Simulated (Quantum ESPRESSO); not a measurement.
**Band-structure run, with input and output: CdSe (part 1 of 4)**

The run: band-structure run of CdSe (P6₃mc, 4 atoms in the cell). Method and program: Kohn-Sham DFT of a periodic cell, r2SCAN, SG15 PBE 1.2, no spin polarisation (Quantum ESPRESSO 7.5).

The structure derives from an entry of the Crystallography Open Database.

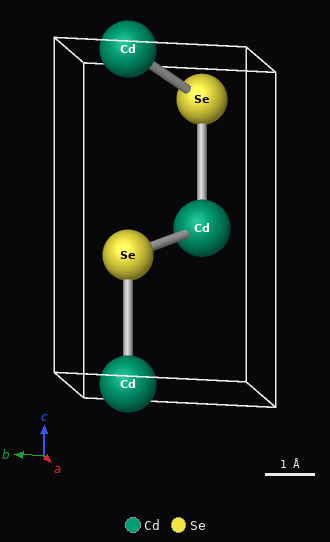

**Figure 1.** The input geometry (ball-and-stick view of the cell of the calculation, seen at an oblique angle).

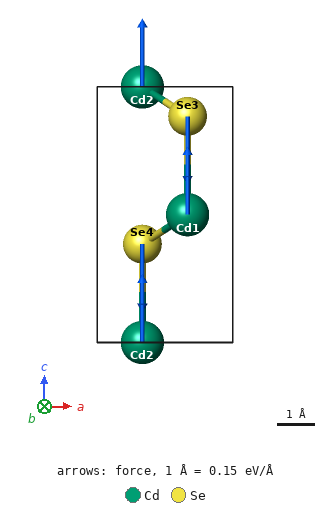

**Figure 2.** Forces on the atoms as blue arrows (ball-and-stick view of the cell of the calculation, along the b axis; atoms are numbered from 1 in the order of the input). The largest act on Cd1 (0.28 eV/Å); Se3, Se4 (0.28 eV/Å); Cd2 (0.28 eV/Å). The geometry is not a stationary point of this energy.

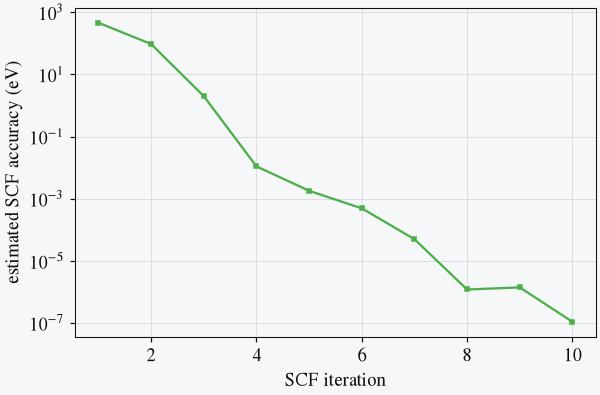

**Figure 3.** Convergence of the self-consistent field: estimated SCF accuracy against the iteration. The field takes 10 iterations in all.

The input and output of the run follow.

### Input
```
&CONTROL
  calculation = 'scf'
  prefix = 'pwscf'
  outdir = './tmp'
  pseudo_dir = './pseudo'
  tprnfor = .true.
  tstress = .true.
  disk_io = 'low'
/
&SYSTEM
  ibrav = 0
  celldm(1) = 8
  nat = 4
  ntyp = 2
  ecutwfc = 70
  nbnd = 36
  input_dft = 'r2scan'
  occupations = 'smearing'
  smearing = 'fd'
  degauss = 0.00367493
  nosym = .true.
/
&ELECTRONS
  conv_thr = 1d-08
  electron_maxstep = 120
  mixing_beta = 0.5
/
ATOMIC_SPECIES
Cd   112.4140 Cd_ONCV_PBE-1.2.upf
Se    78.9710 Se_ONCV_PBE-1.2.upf
CELL_PARAMETERS alat
  1.0157277919864   0.0000000000000   0.0000000000000
 -0.5078638959932   0.8796460711964   0.0000000000000
  0.0000000000000   0.0000000000000   1.6582346743591
ATOMIC_POSITIONS crystal
Cd     0.6666666667    0.3333333333    0.5000000000
Cd     0.3333333333    0.6666666667    0.0000000000
Se     0.6666666667    0.3333333333    0.8850000000
Se     0.3333333333    0.6666666667    0.3850000000
K_POINTS automatic
7 7 4 0 0 0
```

### File bands.in
```
&CONTROL
  calculation = 'bands'
  prefix = 'pwscf'
  outdir = './tmp'
  pseudo_dir = './pseudo'
  disk_io = 'low'
  verbosity = 'high'
/
&SYSTEM
  ibrav = 0
  celldm(1) = 8
  nat = 4
  ntyp = 2
  ecutwfc = 70
  nbnd = 36
  input_dft = 'r2scan'
  occupations = 'smearing'
  smearing = 'fd'
  degauss = 0.00367493
  nosym = .true.
/
&ELECTRONS
  conv_thr = 1d-08
  electron_maxstep = 120
  mixing_beta = 0.5
  diago_full_acc = .true.
  startingwfc = 'random'
/
ATOMIC_SPECIES
Cd   112.4140 Cd_ONCV_PBE-1.2.upf
Se    78.9710 Se_ONCV_PBE-1.2.upf
CELL_PARAMETERS alat
  1.0157277919864   0.0000000000000   0.0000000000000
 -0.5078638959932   0.8796460711964   0.0000000000000
  0.0000000000000   0.0000000000000   1.6582346743591
ATOMIC_POSITIONS crystal
Cd     0.6666666667    0.3333333333    0.5000000000
Cd     0.3333333333    0.6666666667    0.0000000000
Se     0.6666666667    0.3333333333    0.8850000000
Se     0.3333333333    0.6666666667    0.3850000000
K_POINTS crystal
60
 0.0000000000  0.0000000000  0.0000000000 1
 0.0625000000  0.0000000000  0.0000000000 1
 0.1250000000  0.0000000000  0.0000000000 1
 0.1875000000  0.0000000000  0.0000000000 1
 0.2500000000  0.0000000000  0.0000000000 1
 0.3125000000  0.0000000000  0.0000000000 1
 0.3750000000  0.0000000000  0.0000000000 1
 0.4375000000  0.0000000000  0.0000000000 1
 0.5000000000  0.0000000000  0.0000000000 1
 0.4583333333  0.0833333333  0.0000000000 1
 0.4166666667  0.1666666667  0.0000000000 1
 0.3750000000  0.2500000000  0.0000000000 1
 0.3333333333  0.3333333333  0.0000000000 1
 0.2962962963  0.2962962963  0.0000000000 1
 0.2592592593  0.2592592593  0.0000000000 1
 0.2222222222  0.2222222222  0.0000000000 1
 0.1851851852  0.1851851852  0.0000000000 1
 0.1481481481  0.1481481481  0.0000000000 1
 0.1111111111  0.1111111111  0.0000000000 1
 0.0740740741  0.0740740741  0.0000000000 1
 0.0370370370  0.0370370370  0.0000000000 1
 0.0000000000  0.0000000000  0.0000000000 1
 0.0000000000  0.0000000000  0.1250000000 1
 0.0000000000  0.0000000000  0.2500000000 1
 0.0000000000  0.0000000000  0.3750000000 1
 0.0000000000  0.0000000000  0.5000000000 1
 0.0625000000  0.0000000000  0.5000000000 1
 0.1250000000  0.0000000000  0.5000000000 1
 0.1875000000  0.0000000000  0.5000000000 1
 0.2500000000  0.0000000000  0.5000000000 1
 0.3125000000  0.0000000000  0.5000000000 1
 0.3750000000  0.0000000000  0.5000000000 1
 0.4375000000  0.0000000000  0.5000000000 1
 0.5000000000  0.0000000000  0.5000000000 1
 0.4666666667  0.0666666667  0.5000000000 1
 0.4333333333  0.1333333333  0.5000000000 1
 0.4000000000  0.2000000000  0.5000000000 1
 0.3666666667  0.2666666667  0.5000000000 1
 0.3333333333  0.3333333333  0.5000000000 1
 0.3000000000  0.3000000000  0.5000000000 1
 0.2666666667  0.2666666667  0.5000000000 1
 0.2333333333  0.2333333333  0.5000000000 1
 0.2000000000  0.2000000000  0.5000000000 1
 0.1666666667  0.1666666667  0.5000000000 1
 0.1333333333  0.1333333333  0.5000000000 1
 0.1000000000  0.1000000000  0.5000000000 1
 0.0666666667  0.0666666667  0.5000000000 1
 0.0333333333  0.0333333333  0.5000000000 1
 0.0000000000  0.0000000000  0.5000000000 1
 0.5000000000  0.0000000000  0.5000000000 1
 0.5000000000  0.0000000000  0.4000000000 1
 0.5000000000  0.0000000000  0.3000000000 1
 0.5000000000  0.0000000000  0.2000000000 1
 0.5000000000  0.0000000000  0.1000000000 1
 0.5000000000  0.0000000000  0.0000000000 1
 0.3333333333  0.3333333333  0.0000000000 1
 0.3333333333  0.3333333333  0.1250000000 1
 0.3333333333  0.3333333333  0.2500000000 1
 0.3333333333  0.3333333333  0.3750000000 1
 0.3333333333  0.3333333333  0.5000000000 1
```

Launch command:
```bash
OMP_NUM_THREADS=1 mpirun -n 4 pw.x -nk 4 -in pw.in > pw.out
OMP_NUM_THREADS=1 mpirun -n 4 pw.x -nk 4 -in bands.in > bands.out
```

### The program's output
```
This program is part of the open-source Quantum ESPRESSO suite
     for quantum simulation of materials; please cite
         "P. Giannozzi et al., J. Phys.:Condens. Matter 21 395502 (2009);
         "P. Giannozzi et al., J. Phys.:Condens. Matter 29 465901 (2017);
         "P. Giannozzi et al., J. Chem. Phys. 152 154105 (2020);
          URL
     in publications or presentations arising from this work. More details at

     IMPORTANT: XC functional enforced from input :
     Exchange-correlation= R2SCAN
                           (   0   0   0   0   0 497 498)
     Any further DFT definition will be discarded
     Please, verify this is what you really want

     K-points division:     npool     =       4
     Subspace diagonalization in iterative solution of the eigenvalue problem:
     a serial algorithm will be used

     G-vector sticks info
     --------------------
     sticks:   dense  smooth     PW     G-vecs:    dense   smooth      PW
     Sum        1285    1285    379                60119    60119    9585

     Using Slab Decomposition

     bravais-lattice index     =            0
     lattice parameter (alat)  =       8.0000  a.u.
     unit-cell volume          =     758.5798 (a.u.)^3
     number of atoms/cell      =            4
     number of atomic types    =            2
     number of electrons       =        52.00
     number of Kohn-Sham states=           36
     kinetic-energy cutoff     =      70.0000  Ry
     charge density cutoff     =     280.0000  Ry
     scf convergence threshold =      1.0E-08
     mixing beta               =       0.5000
     number of iterations used =            8  plain     mixing
     Exchange-correlation= R2SCAN
                           (   0   0   0   0   0 497 498)

     celldm(1)=   8.000000  celldm(2)=   0.000000  celldm(3)=   0.000000
     celldm(4)=   0.000000  celldm(5)=   0.000000  celldm(6)=   0.000000

     crystal axes: (cart. coord. in units of alat)
               a(1) = (   1.015728   0.000000   0.000000 )
               a(2) = (  -0.507864   0.879646   0.000000 )
               a(3) = (   0.000000   0.000000   1.658235 )

     reciprocal axes: (cart. coord. in units 2 pi/alat)
               b(1) = (  0.984516  0.568410 -0.000000 )
               b(2) = (  0.000000  1.136821  0.000000 )
               b(3) = (  0.000000 -0.000000  0.603051 )

     PseudoPot. # 1 for Cd read from file:
     Cd_ONCV_PBE-1.2.upf
     Pseudo is Norm-conserving, Zval = 20.0
     Generated using ONCVPSP code by D. R. Hamann
     Using radial grid of  602 points,  6 beta functions with:
                l(1) =   0
                l(2) =   0
                l(3) =   1
                l(4) =   1
                l(5) =   2
                l(6) =   2

     PseudoPot. # 2 for Se read from file:
     Se_ONCV_PBE-1.2.upf
     Pseudo is Norm-conserving, Zval =  6.0
     Generated using ONCVPSP code by D. R. Hamann
     Using radial grid of  602 points,  6 beta functions with:
                l(1) =   0
                l(2) =   0
                l(3) =   1
                l(4) =   1
                l(5) =   2
                l(6) =   2

     atomic species   valence    mass     pseudopotential
     Cd               20.00   112.41400     Cd( 1.00)
     Se                6.00    78.97100     Se( 1.00)

     No symmetry found

   Cartesian axes

     site n.     atom                  positions (alat units)
         1        Cd     tau(   1) = (   0.5078639   0.2932154   0.8291173  )
         2        Cd     tau(   2) = (  -0.0000000   0.5864307   0.0000000  )
         3        Se     tau(   3) = (   0.5078639   0.2932154   1.4675377  )
         4        Se     tau(   4) = (  -0.0000000   0.5864307   0.6384203  )

     number of k points=    99  Fermi-Dirac smearing, width (Ry)=  0.0037
                       cart. coord. in units 2pi/alat
        k(    1) = (   0.0000000   0.0000000   0.0000000), wk =   0.0102041
        k(    2) = (   0.0000000   0.0000000   0.1507627), wk =   0.0204082
        k(    3) = (   0.0000000   0.0000000  -0.3015255), wk =   0.0102041
        k(    4) = (   0.0000000   0.1624030   0.0000000), wk =   0.0204082
        k(    5) = (   0.0000000   0.1624030   0.1507627), wk =   0.0204082
        k(    6) = (   0.0000000   0.1624030  -0.3015255), wk =   0.0204082
        k(    7) = (   0.0000000   0.1624030  -0.1507627), wk =   0.0204082
        k(    8) = (   0.0000000   0.3248060   0.0000000), wk =   0.0204082
        k(    9) = (   0.0000000   0.3248060   0.1507627), wk =   0.0204082
        k(   10) = (   0.0000000   0.3248060  -0.3015255), wk =   0.0204082
        k(   11) = (   0.0000000   0.3248060  -0.1507627), wk =   0.0204082
        k(   12) = (   0.0000000   0.4872089   0.0000000), wk =   0.0204082
        k(   13) = (   0.0000000   0.4872089   0.1507627), wk =   0.0204082
        k(   14) = (   0.0000000   0.4872089  -0.3015255), wk =   0.0204082
        k(   15) = (   0.0000000   0.4872089  -0.1507627), wk =   0.0204082
        k(   16) = (   0.1406451   0.0812015   0.0000000), wk =   0.0204082
        k(   17) = (   0.1406451   0.0812015   0.1507627), wk =   0.0204082
        k(   18) = (   0.1406451   0.0812015  -0.3015255), wk =   0.0204082
        k(   19) = (   0.1406451   0.0812015  -0.1507627), wk =   0.0204082
        k(   20) = (   0.1406451   0.2436045   0.0000000), wk =   0.0204082
        k(   21) = (   0.1406451   0.2436045   0.1507627), wk =   0.0204082
        k(   22) = (   0.1406451   0.2436045  -0.3015255), wk =   0.0204082
        k(   23) = (   0.1406451   0.2436045  -0.1507627), wk =   0.0204082
        k(   24) = (   0.1406451   0.4060074   0.0000000), wk =   0.0204082
        k(   25) = (   0.1406451   0.4060074   0.1507627), wk =   0.0204082
        k(   26) = (   0.1406451   0.4060074  -0.3015255), wk =   0.0204082
        k(   27) = (   0.1406451   0.4060074  -0.1507627), wk =   0.0204082
        k(   28) = (   0.1406451   0.5684104   0.0000000), wk =   0.0204082
        k(   29) = (   0.1406451   0.5684104   0.1507627), wk =   0.0204082
        k(   30) = (   0.1406451   0.5684104  -0.3015255), wk =   0.0204082
        k(   31) = (   0.1406451   0.5684104  -0.1507627), wk =   0.0204082
        k(   32) = (   0.1406451  -0.4060074   0.0000000), wk =   0.0204082
        k(   33) = (   0.1406451  -0.4060074   0.1507627), wk =   0.0204082
        k(   34) = (   0.1406451  -0.4060074  -0.3015255), wk =   0.0204082
        k(   35) = (   0.1406451  -0.4060074  -0.1507627), wk =   0.0204082
        k(   36) = (   0.1406451  -0.2436045   0.0000000), wk =   0.0204082
        k(   37) = (   0.1406451  -0.2436045   0.1507627), wk =   0.0204082
        k(   38) = (   0.1406451  -0.2436045  -0.3015255), wk =   0.0204082
        k(   39) = (   0.1406451  -0.2436045  -0.1507627), wk =   0.0204082
        k(   40) = (   0.1406451  -0.0812015   0.0000000), wk =   0.0204082
        k(   41) = (   0.1406451  -0.0812015   0.1507627), wk =   0.0204082
        k(   42) = (   0.1406451  -0.0812015  -0.3015255), wk =   0.0204082
        k(   43) = (   0.1406451  -0.0812015  -0.1507627), wk =   0.0204082
        k(   44) = (   0.2812902   0.1624030   0.0000000), wk =   0.0204082
        k(   45) = (   0.2812902   0.1624030   0.1507627), wk =   0.0204082
        k(   46) = (   0.2812902   0.1624030  -0.3015255), wk =   0.0204082
        k(   47) = (   0.2812902   0.1624030  -0.1507627), wk =   0.0204082
        k(   48) = (   0.2812902   0.3248060   0.0000000), wk =   0.0204082
        k(   49) = (   0.2812902   0.3248060   0.1507627), wk =   0.0204082
        k(   50) = (   0.2812902   0.3248060  -0.3015255), wk =   0.0204082
        k(   51) = (   0.2812902   0.3248060  -0.1507627), wk =   0.0204082
        k(   52) = (   0.2812902   0.4872089   0.0000000), wk =   0.0204082
        k(   53) = (   0.2812902   0.4872089   0.1507627), wk =   0.0204082
        k(   54) = (   0.2812902   0.4872089  -0.3015255), wk =   0.0204082
        k(   55) = (   0.2812902   0.4872089  -0.1507627), wk =   0.0204082
        k(   56) = (   0.2812902   0.6496119   0.0000000), wk =   0.0204082
        k(   57) = (   0.2812902   0.6496119   0.1507627), wk =   0.0204082
        k(   58) = (   0.2812902   0.6496119  -0.3015255), wk =   0.0204082
        k(   59) = (   0.2812902   0.6496119  -0.1507627), wk =   0.0204082
        k(   60) = (   0.2812902  -0.3248060   0.0000000), wk =   0.0204082
        k(   61) = (   0.2812902  -0.3248060   0.1507627), wk =   0.0204082
        k(   62) = (   0.2812902  -0.3248060  -0.3015255), wk =   0.0204082
        k(   63) = (   0.2812902  -0.3248060  -0.1507627), wk =   0.0204082
        k(   64) = (   0.2812902  -0.1624030   0.0000000), wk =   0.0204082
        k(   65) = (   0.2812902  -0.1624030   0.1507627), wk =   0.0204082
        k(   66) = (   0.2812902  -0.1624030  -0.3015255), wk =   0.0204082
        k(   67) = (   0.2812902  -0.1624030  -0.1507627), wk =   0.0204082
        k(   68) = (   0.2812902  -0.0000000   0.0000000), wk =   0.0204082
        k(   69) = (   0.2812902  -0.0000000   0.1507627), wk =   0.0204082
        k(   70) = (   0.2812902  -0.0000000  -0.3015255), wk =   0.0204082
        k(   71) = (   0.2812902  -0.0000000  -0.1507627), wk =   0.0204082
        k(   72) = (   0.4219353   0.2436045   0.0000000), wk =   0.0204082
        k(   73) = (   0.4219353   0.2436045   0.1507627), wk =   0.0204082
        k(   74) = (   0.4219353   0.2436045  -0.3015255), wk =   0.0204082
        k(   75) = (   0.4219353   0.2436045  -0.1507627), wk =   0.0204082
        k(   76) = (   0.4219353   0.4060074   0.0000000), wk =   0.0204082
        k(   77) = (   0.4219353   0.4060074   0.1507627), wk =   0.0204082
        k(   78) = (   0.4219353   0.4060074  -0.3015255), wk =   0.0204082
        k(   79) = (   0.4219353   0.4060074  -0.1507627), wk =   0.0204082
        k(   80) = (   0.4219353   0.5684104   0.0000000), wk =   0.0204082
        k(   81) = (   0.4219353   0.5684104   0.1507627), wk =   0.0204082
        k(   82) = (   0.4219353   0.5684104  -0.3015255), wk =   0.0204082
        k(   83) = (   0.4219353   0.5684104  -0.1507627), wk =   0.0204082
        k(   84) = (   0.4219353   0.7308134   0.0000000), wk =   0.0204082
        k(   85) = (   0.4219353   0.7308134   0.1507627), wk =   0.0204082
        k(   86) = (   0.4219353   0.7308134  -0.3015255), wk =   0.0204082
        k(   87) = (   0.4219353   0.7308134  -0.1507627), wk =   0.0204082
        k(   88) = (   0.4219353  -0.2436045   0.0000000), wk =   0.0204082
        k(   89) = (   0.4219353  -0.2436045   0.1507627), wk =   0.0204082
        k(   90) = (   0.4219353  -0.2436045  -0.3015255), wk =   0.0204082
        k(   91) = (   0.4219353  -0.2436045  -0.1507627), wk =   0.0204082
        k(   92) = (   0.4219353  -0.0812015   0.0000000), wk =   0.0204082
        k(   93) = (   0.4219353  -0.0812015   0.1507627), wk =   0.0204082
        k(   94) = (   0.4219353  -0.0812015  -0.3015255), wk =   0.0204082
        k(   95) = (   0.4219353  -0.0812015  -0.1507627), wk =   0.0204082
        k(   96) = (   0.4219353   0.0812015   0.0000000), wk =   0.0204082
        k(   97) = (   0.4219353   0.0812015   0.1507627), wk =   0.0204082
        k(   98) = (   0.4219353   0.0812015  -0.3015255), wk =   0.0204082
        k(   99) = (   0.4219353   0.0812015  -0.1507627), wk =   0.0204082

     Dense  grid:    60119 G-vectors     FFT dimensions: (  45,  45,  72)

     WARNING: libxc functional with ID  497 depends
      on external parameters: check the user_guide of
      QE if you need to modify them or to check their
      default values.

     WARNING: libxc functional with ID  498 depends
      on external parameters: check the user_guide of
      QE if you need to modify them or to check their
      default values.

     Initial potential from superposition of free atoms

     starting charge      51.8953, renormalised to      52.0000
     Starting wfcs are random

     Self-consistent Calculation

     iteration #  1     ecut=    70.00 Ry     beta= 0.50
     Davidson diagonalization with overlap
     ethr =  1.00E-02,  avg # of iterations =  9.8

     total energy              =    -659.57458075 Ry
     estimated scf accuracy    <      33.59250187 Ry

     iteration #  2     ecut=    70.00 Ry     beta= 0.50
     Davidson diagonalization with overlap
     ethr =  1.00E-02,  avg # of iterations =  1.0

     total energy              =    -659.73171290 Ry
     estimated scf accuracy    <       6.95270407 Ry

     iteration #  3     ecut=    70.00 Ry     beta= 0.50
     Davidson diagonalization with overlap
     ethr =  1.00E-02,  avg # of iterations =  1.0

     total energy              =    -659.74658585 Ry
     estimated scf accuracy    <       0.14955954 Ry

     iteration #  4     ecut=    70.00 Ry     beta= 0.50
     Davidson diagonalization with overlap
     ethr =  2.88E-04,  avg # of iterations =  1.1

     total energy              =    -659.74767794 Ry
     estimated scf accuracy    <       0.00083582 Ry

     iteration #  5     ecut=    70.00 Ry     beta= 0.50
     Davidson diagonalization with overlap
     ethr =  1.61E-06,  avg # of iterations =  5.9

     total energy              =    -659.74779800 Ry
     estimated scf accuracy    <       0.00013570 Ry

     iteration #  6     ecut=    70.00 Ry     beta= 0.50
     Davidson diagonalization with overlap
     ethr =  2.61E-07,  avg # of iterations =  1.0

     total energy              =    -659.74780184 Ry
     estimated scf accuracy    <       0.00003594 Ry

     iteration #  7     ecut=    70.00 Ry     beta= 0.50
     Davidson diagonalization with overlap
     ethr =  6.91E-08,  avg # of iterations =  1.0

     total energy              =    -659.74780233 Ry
     estimated scf accuracy    <       0.00000366 Ry

     iteration #  8     ecut=    70.00 Ry     beta= 0.50
     Davidson diagonalization with overlap
     ethr =  7.03E-09,  avg # of iterations =  1.0

     total energy              =    -659.74780245 Ry
     estimated scf accuracy    <       0.00000009 Ry

     iteration #  9     ecut=    70.00 Ry     beta= 0.50
     Davidson diagonalization with overlap
     ethr =  1.79E-10,  avg # of iterations =  2.0

     total energy              =    -659.74780246 Ry
     estimated scf accuracy    <       0.00000010 Ry

     iteration # 10     ecut=    70.00 Ry     beta= 0.50
     Davidson diagonalization with overlap
     ethr =  1.79E-10,  avg # of iterations =  1.0

     End of self-consistent calculation

          k = 0.0000 0.0000 0.0000 (  7475 PWs)   bands (ev):

   -97.7332 -97.7332 -57.7017 -57.7017 -57.7016 -57.7016 -57.6921 -57.6917
    -6.1908  -5.8122  -1.2826  -1.2826  -1.2236  -1.2236  -1.2088  -0.9003
    -0.9003  -0.8346  -0.8346  -0.5410   2.6063   6.2092   6.2092   6.9236
     6.9367   6.9367   7.9410   9.3680  13.3161  13.3161  13.5945  14.4670
    14.4670  15.0681  16.6349  16.8643

          k = 0.0000 0.0000 0.1508 (  7493 PWs)   bands (ev):
```

Time and hardware: the r2SCAN band structure behind this (4 atoms in its input) took 5.1 min of wall time on 4 MPI ranks of Intel Xeon 6975P-C (Granite Rapids). The host was shared, so the time is rough.
